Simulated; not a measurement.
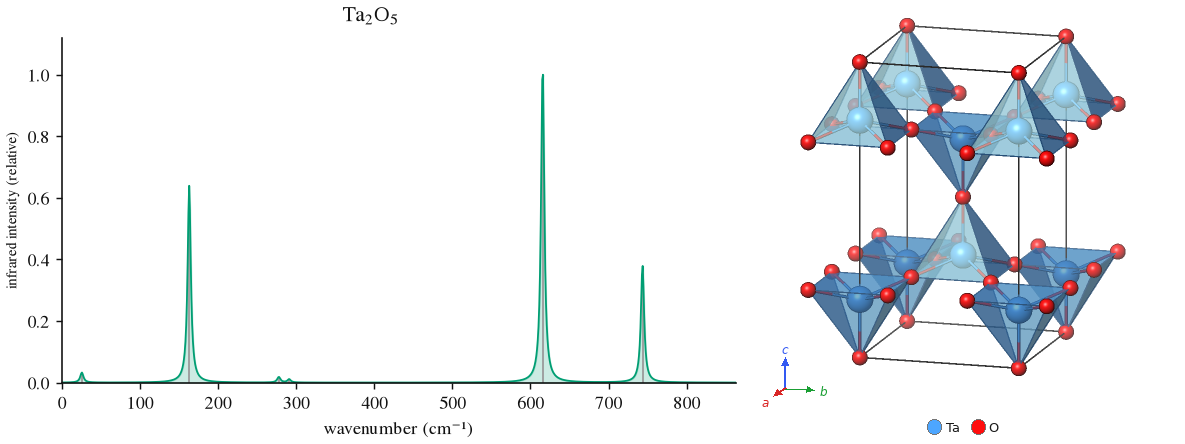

How it was computed, with an electronic-structure code: perturbation theory at the zone centre of a relaxed insulator, optical modes (intensities summed over a level), dielectric tensors and Born charges, a negative frequency is imaginary, spin-unpolarised plane waves. Level: PBEsol.

- periodic directions: 3
- potentials: PAW
- wave cutoff: 420 eV
- k mesh: 6×6×6

Starting cell:
```
CELL_PARAMETERS angstrom
-2.62043 2.62043 4.79132
2.62043 -2.62043 4.79132
2.62043 2.62043 -4.79132
ATOMIC_POSITIONS crystal
Ta 0.19665 0.19665 0.00000
Ta 0.80335 0.80335 0.00000
O 0.00000 0.00000 0.00000
O 0.50000 0.00000 0.00000
O 0.00000 0.50000 0.00000
O 0.00000 0.00000 0.50000
O 0.50000 0.50000 0.50000
```

Figure. Infrared spectrum of the zone-centre phonons for Ta₂O₅, space group I4/mmm (No. 139). Lines are broadened by Lorentzians of 4.9 cm⁻¹ full width; the spectrum is scaled to its strongest line. These are zero-field (TO) frequencies; inactive modes don't show. Modes with imaginary frequency are left out of the spectrum. The conventional cell is drawn beside the plot.

Two modes are imaginary, the softest at 178.4i cm⁻¹, so the structure is dynamically unstable. The strongest infrared line is at 615.7 cm⁻¹, followed by 163.2 (62 % of it) and 743.5 (37 % of it).

Time and hardware: the PBEsol phonon run behind this needed 4.1 min on 4 threads of AMD EPYC 7R43 (Zen 3), with a peak memory of 2.3 GiB. The command was `dft run input.yaml --threads 4 --pin off --max-ram 6451MiB --backend cpu --events-out ev --progress --plain --runs-dir out`. The host was shared, and the program was a development build.
